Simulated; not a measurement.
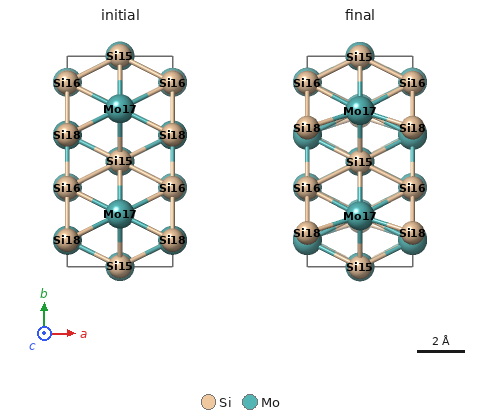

The structure of a slab of composition Si$_{2}$Mo (cut from the I4/mmm phase) before (left) and after (right) a relaxation, at one scale.

A ball-and-stick model of the 1 × 2 repeat of the cell, outlined in the plane, without the vacuum (origin shifted), seen along the c axis.

Case: (1 1 2) slab, atoms relaxed. The slab is the (1 1 2) face of Si2Mo.

Method: DFT PBEsol, scalar-relativistic, plane waves, PAW.

The input:
```yaml
crystal:
  lattice:
    - [4.5114405092, 0.0, 0.0]
    - [0.0, 4.514619133, 0.0]
    - [0.0, 0.0, 26.0589999161]
  atoms:
    - { symbol: Si, position: [0.0, 0.4971746803, 0.2878084356] }
    - { symbol: Mo, position: [0.5, 0.2496480872, 0.3125437174] }
    - { symbol: Si, position: [0.0, 0.0021214941, 0.3372789992] }
    - { symbol: Si, position: [0.5, 0.7468227674, 0.3627909487] }
    - { symbol: Mo, position: [0.0, 0.4992961743, 0.3875262304] }
    - { symbol: Si, position: [0.5, 0.2517695812, 0.4122615122] }
    - { symbol: Si, position: [0.0, 0.9964708546, 0.4377734617] }
    - { symbol: Mo, position: [0.5, 0.7489442615, 0.4625087435] }
    - { symbol: Si, position: [0.0, 0.5014176684, 0.4872440253] }
    - { symbol: Si, position: [0.5, 0.2461189417, 0.5127559747] }
    - { symbol: Mo, position: [0.0, 0.9985923486, 0.5374912565] }
    - { symbol: Si, position: [0.5, 0.7510657555, 0.5622265383] }
    - { symbol: Si, position: [0.0, 0.4957670289, 0.5877384878] }
    - { symbol: Mo, position: [0.5, 0.2482404358, 0.6124737696] }
    - { symbol: Si, position: [0.0, 0.0007138427, 0.6372090513] }
    - { symbol: Si, position: [0.5, 0.7454151161, 0.6627210008] }
    - { symbol: Mo, position: [0.0, 0.497888523, 0.6874562826] }
    - { symbol: Si, position: [0.5, 0.2503619299, 0.7121915644] }
basis:
  ecutwfc: 420
kpoints:
  mp_grid: { grid: [8, 8, 1] }
hamiltonian:
  xc: pbesol
scf:
  occupations: { method: gaussian, width: 0.1 }
output:
  forces: true
  eigenvalues: true
  write_density: true
  write_potential: true
  elf: true
  volumetric_format: npy
relax:
  adjacent_minimum: "off"
  f_tol: 0.02
  max_steps: 60
efield:
  axis: 3
  dipole_correction: true
  ramp_width: 0.04
```

Command:
```bash
dft run input.yaml --threads 2 --pin off --max-ram 5120MiB --backend cpu --events-out ev --progress --plain --runs-dir out
```

Question: Describe what moved and what it gained.

Answer: Over 6 accepted moves (7 points after the start) the energy falls by 0.599 eV per cell of the calculation. The largest force component goes from 1.4 to 0.01 eV/Å. 1 step only repeated the SCF at the same geometry. The largest moves relative to the structure's centre, 0.31 Å, are those of Si1 and Si18. Si1 goes within the plane. By element the largest moves are Si 0.31 Å, Mo 0.11 Å. The lattice vectors keep their values. Among the contacts that change: Si16–Si18 2.619 → 2.934 Å, Si16–Si18 (another image) 2.580 → 2.362 Å, Mo2–Si4 2.599 → 2.474 Å, Mo17–Si18 2.599 → 2.486 Å. Among the angles between lasting bonds that change: Mo17–Si18–Mo17 120.5° → 130.3°, Si16–Si18–Mo17 60.2° → 65.5°. The run took 15 min on 2 threads of Arm Neoverse V1 (shared host), peak memory 1.4 GiB.
